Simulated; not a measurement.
# Energy of Ti along a shift of atoms along one path

System: Ti (P2₁/m, 2 atoms in the cell).
Method: DFT PBEsol, scalar-relativistic, plane waves, PAW, no spin polarisation.

The 8 runs differ only in the geometry, by a shift of atoms along one path in a fixed cell. The shift s is measured from run 5: Ti2 moves along the Cartesian direction (0.71, 0.71, 0.00), and Ti1 with it in fixed proportion. The structure derives from an entry of the Crystallography Open Database.

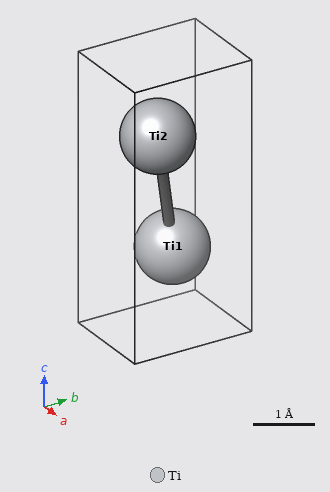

Figure 1. The structure of run 5 (ball-and-stick view of the cell of the calculation, seen slightly off an axis; atoms are numbered from 1 in the order of the input). An atom can appear more than once, as a periodic image.

**Input of run 5**
```yaml
crystal:
  lattice:
    - [2.9004352003, 0.0, 0.0]
    - [-1.4502176001, 2.5118505655, 0.0]
    - [0.0, 0.0, 4.5909904468]
  atoms:
    - { symbol: Ti, position: [0.3141059589, 0.6525912517, 0.25] }
    - { symbol: Ti, position: [0.6858940411, 0.3474087483, 0.75] }
basis:
  ecutwfc: 420
kpoints:
  mp_grid: { grid: [24, 24, 14] }
hamiltonian:
  xc: pbesol
scf:
  occupations: { method: gaussian, width: 0.15 }
output:
  forces: true
  stress: true
  eigenvalues: true
```

Command:
```bash
dft run input.yaml --threads 2 --pin off --max-ram 5120MiB --backend cpu --events-out ev --progress --plain --runs-dir out
```

Lattice vectors (Å) and fractional positions of run 5:
```
   2.900435    0.000000    0.000000
  -1.450218    2.511851    0.000000
   0.000000    0.000000    4.590990
Ti  0.314106  0.652591  0.250000
Ti  0.685894  0.347409  0.750000
```

Run 4 differs from it as follows:
```diff
-    - { symbol: Ti, position: [0.3141059589, 0.6525912517, 0.25] }
-    - { symbol: Ti, position: [0.6858940411, 0.3474087483, 0.75] }
+    - { symbol: Ti, position: [0.3525607078, 0.6807420816, 0.25] }
+    - { symbol: Ti, position: [0.6474392922, 0.3192579184, 0.75] }
```

**Results, with one run withheld**

| run | shift s of Ti2 (Å) | free energy per atom, from the lowest run given (meV) | pressure (GPa) | force along the path (eV/Å) |
| --- | --- | --- | --- | --- |
| 1 | −0.2500 | 40.94 | −0.61 | 0.720 |
| 2 | −0.2000 | 23.70 | −0.36 | 0.646 |
| 3 | −0.1500 | 9.38 | −0.16 | 0.487 |
| 4 | −0.1000 | ? | ? | ? |
| 5 | 0.0000 | 0.00 | −0.03 | −0.274 |
| 6 | 0.0500 | 9.98 | −0.21 | −0.513 |
| 7 | 0.1000 | 24.83 | −0.54 | −0.661 |
| 8 | 0.1500 | 42.97 | −1.00 | −0.800 |

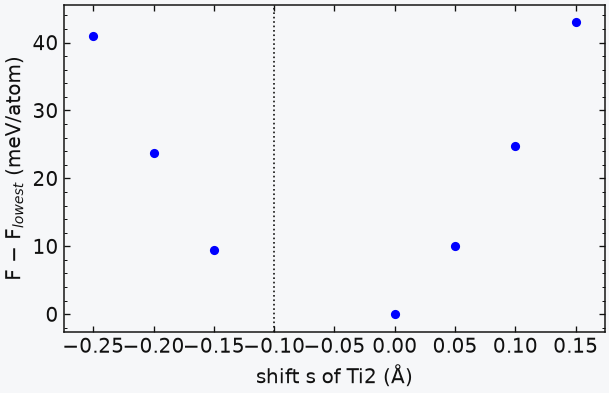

Figure 2. Free energy per atom of the runs given; the dotted line marks run 4.

What should run 4 give?

A cubic polynomial in the coordinate, fitted to the 7 runs given, misses them by at most 1.22 meV per atom. With x = s + 0.0429, it reads F = −1.4554 + 14.657 x + 1104.2 x² + 163.01 x³ (meV per atom). At run 4 it gives 1.28 meV per atom, and the run itself gives −0.10. The slope of the fit gives a force −dF/ds of 0.220 eV/Å along the path (summed over the atoms that move), and the printed forces give 0.263 eV/Å. The fit has its minimum at s = −0.0495 Å. The fit misses that run by 1.38 meV per atom.

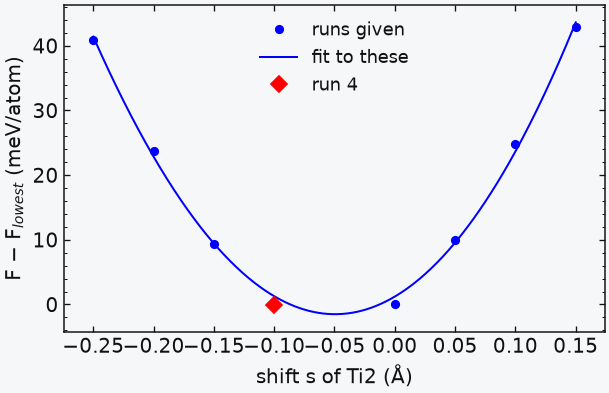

Figure 3. The fit and the withheld run.

**Output, shortened to warnings, some set-up lines, iterations and results (run 4)**
```
Basis set: ecut = 420 eV, 627 PW (Γ), exchange–correlation on 40×40×64 points (8 copies of the dense FFT grid, shifted against one another)
Symmetry: 4 space group operations
k-points: 2320 of 8064
Initial density: superposition of atomic densities (neutral atoms: chi_scale 0, normalization atom), corrected by the library's trained network
[...]
SCF iter   1: F=—  HF=-4947.803571 eV  |F-HF|=—  |Δ(HF+E_count)|=         —  Δρ=8.22e-3  dr2=1.71e-2  ethr=1.77e-3  ⟨swp⟩=3.3  Hψ=144018  notcnv=0
SCF iter   2: F=—  HF=-4947.798568 eV  |F-HF|=—  |Δ(HF+E_count)|=   5.00e-3  Δρ=3.68e-3  dr2=3.57e-3  ethr=7.12e-5  ⟨swp⟩=1.2  Hψ=58188  notcnv=0
SCF iter   3: F=—  HF=-4947.797574 eV  |F-HF|=—  |Δ(HF+E_count)|=   9.94e-4  Δρ=3.39e-4  dr2=1.24e-5  ethr=1.49e-5  ⟨swp⟩=3.0  Hψ=68998  notcnv=0
SCF iter   4: F=—  HF=-4947.797553 eV  |F-HF|=—  |Δ(HF+E_count)|=   2.07e-5  Δρ=4.25e-5  dr2=2.22e-7  ethr=5.16e-8  ⟨swp⟩=2.0  Hψ=61745  notcnv=0
SCF iter   5: F=-4947.797553 eV  HF=-4947.797553 eV  |F-HF|=5.58e-8  |Δ(HF+E_count)|=   2.33e-7  Δρ=1.67e-5  dr2=5.97e-8  ethr=9.24e-10  ⟨swp⟩=2.0  Hψ=60556  notcnv=0
SCF iter   6: F=-4947.797553 eV  HF=-4947.797553 eV  |F-HF|=2.40e-10  |Δ(HF+E_count)|=   2.96e-8  Δρ=1.38e-6  dr2=3.86e-10  ethr=2.49e-10  ⟨swp⟩=2.1  Hψ=127938  notcnv=0
SCF 1 converged in 6 iterations: F = -4947.797553 eV  dr2 = 3.86e-10
SCF converged after 6 iterations
Free energy (F): -4947.797553 eV
Harris-Foulkes:  -4947.797553 eV  (|F-HF|=2.40e-10)
Internal energy: -4947.773721 eV  (E = F + TS)
E sigma→0 (E₀):  -4947.785637 eV
Entropy (-TS):   -0.023832 eV (-11.916 meV/atom)
Fermi energy:    13.848410 eV
--- Per-component energies (eV) ---
  E_band       = -300.060148
  E_kinetic    = 546.161098
  E_local      = -1585.288923  (includes V_loc(G=0)·N_el)
  E_nonlocal   = 18.820959
  E_hartree    = 652.590263
  E_xc         = -193.879322
  E_vxc        = -243.647125  (∫ρ·V_xc dr)
  E_paw        = -2045.142576  (= ΣΔE_a)
  E_vpaw       = -341.286190  (= ΣTr[D̂ρ^β])
  E_aug_tail   = 0.000223  (compensation charges beyond the density's cutoff)
  E_ewald      = -2341.314211
  E_core_change = 0.278769  (= ΣΔE_core)
  E_smearing   = -0.023832  (= −TS)
  E_closure    = 0.000000  (closes the sum)
  Σ components = -4947.797553   (vs F -4947.797553, Δ=0.00e0)
--- Forces (eV/Å), atoms counted from 1 ---
  atom   1  Ti    -0.09083348    -0.09504079     0.00000000
  atom   2  Ti     0.09083348     0.09504079     0.00000000
  max |Σ_I F_I| component: 0.00e0 eV/Å
--- Stress (GPa, compression-positive) ---
       -0.973622      -0.859282       0.000000
       -0.859282       0.867844       0.000000
        0.000000       0.000000       0.044625
  P = ⅓ Tr σ = -0.0204 GPa (-0.204 kbar)
```

Run times: 8 timed runs behind this (PBEsol single point; inputs of 2 atoms) took 12 to 16 s of wall time each (median 12 s), on 2 threads of AMD EPYC 9R45 (Zen 5). The hosts were shared, and the program was a development build.
